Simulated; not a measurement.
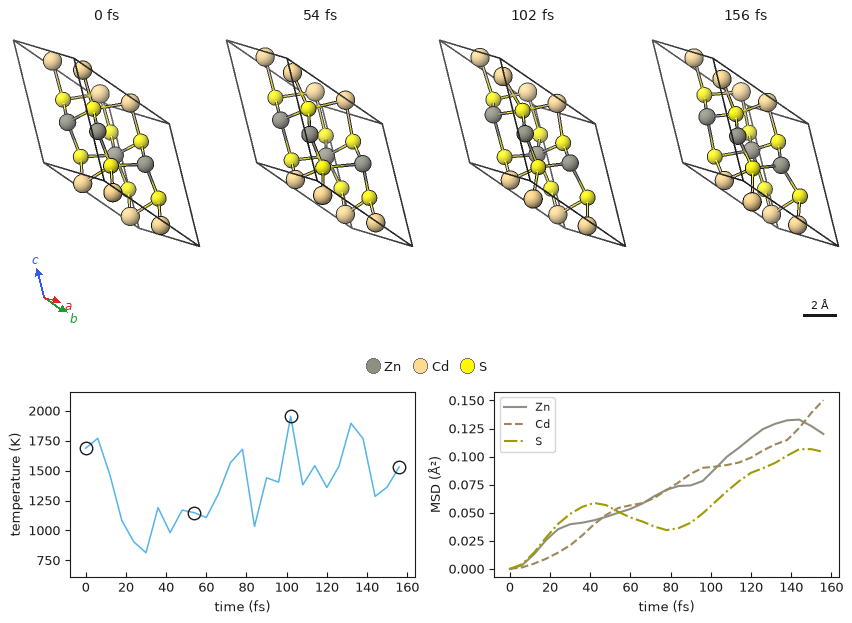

A Born-Oppenheimer molecular dynamics run of a 16-atom cell of ZnCdS2 (set up in P-4m2), 156 fs long. Frames and the history of the run. Style: ball-and-stick. Shown: the simulation cell, slightly off an axis. Bonds to atoms that aren't drawn are left out.

All numbers below come from an electronic-structure code, DFT PBE, scalar-relativistic, plane waves, PAW. Set-up: plane-wave cutoff 420 eV; k-point mesh 2 × 2 × 2; Fermi-Dirac smearing 0.155 eV; volume 1.06 times that of the reference cell; Langevin thermostat (NVT); set temperature 1800 K; time step 6 fs; friction 0.02 per fs.

Input
```yaml
crystal:
  lattice:
    - [0.0, -8.0638205954, 0.0]
    - [8.0638205954, 0.0, 0.0]
    - [-4.0319102977, 4.0319102977, 5.831284914]
  atoms:
    - { symbol: Zn, position: [0.75, 0.25, 0.5] }
    - { symbol: Zn, position: [0.25, 0.25, 0.5] }
    - { symbol: Zn, position: [0.75, 0.75, 0.5] }
    - { symbol: Zn, position: [0.25, 0.75, 0.5] }
    - { symbol: Cd, position: [0.25, 0.25, 0.0] }
    - { symbol: Cd, position: [0.75, 0.25, 0.0] }
    - { symbol: Cd, position: [0.25, 0.75, 0.0] }
    - { symbol: Cd, position: [0.75, 0.75, 0.0] }
    - { symbol: S, position: [0.63821047, 0.38821047, 0.27642094] }
    - { symbol: S, position: [0.13821047, 0.38821047, 0.27642094] }
    - { symbol: S, position: [0.63821047, 0.88821047, 0.27642094] }
    - { symbol: S, position: [0.13821047, 0.88821047, 0.27642094] }
    - { symbol: S, position: [0.61178953, 0.36178953, 0.72357906] }
    - { symbol: S, position: [0.11178953, 0.36178953, 0.72357906] }
    - { symbol: S, position: [0.61178953, 0.86178953, 0.72357906] }
    - { symbol: S, position: [0.11178953, 0.86178953, 0.72357906] }
basis:
  ecutwfc: 420
kpoints:
  mp_grid: { grid: [2, 2, 2], shift: [0.5, 0.5, 0.5] }
hamiltonian:
  xc: pbe
scf:
  occupations: { method: fermi_dirac, width: 0.1551 }
  lower_state_search: "off"
  convergence: { dr2_threshold: 1.0e-07 }
output:
  forces: true
  stress: true
md:
  timestep: 6.0
  n_steps: 26
  ensemble: nvt_langevin
  temperature: 1800.0
  initial_velocities: maxwell_boltzmann
  seed: 39058
  friction: 0.02
```

Launched with:
```bash
dft run input.yaml --threads 4 --pin off --max-ram 5120MiB --backend cpu --events-out ev --progress --plain --runs-dir out
```

Q: What happens in this trajectory?

A: Over the second half the temperature averages 1512 K (spread ±239 K). The potential energy in the second half lies on average 153 meV per atom above the first frame. The mean pressure there is 0.8 GPa. In the second half of the run the atoms are, in the root-mean-square, this far from where they began (common drift taken out): Zn 0.32 Å, Cd 0.32 Å, S 0.27 Å. The run lasts only 156 fs, too short to tell vibration from diffusion. The time step of 6 fs is long for the fastest vibrations here (lightest element sulfur).

Cost: 4.6 min on 4 threads of Arm Neoverse N1, with other jobs on the host, peak memory 1.2 GiB.
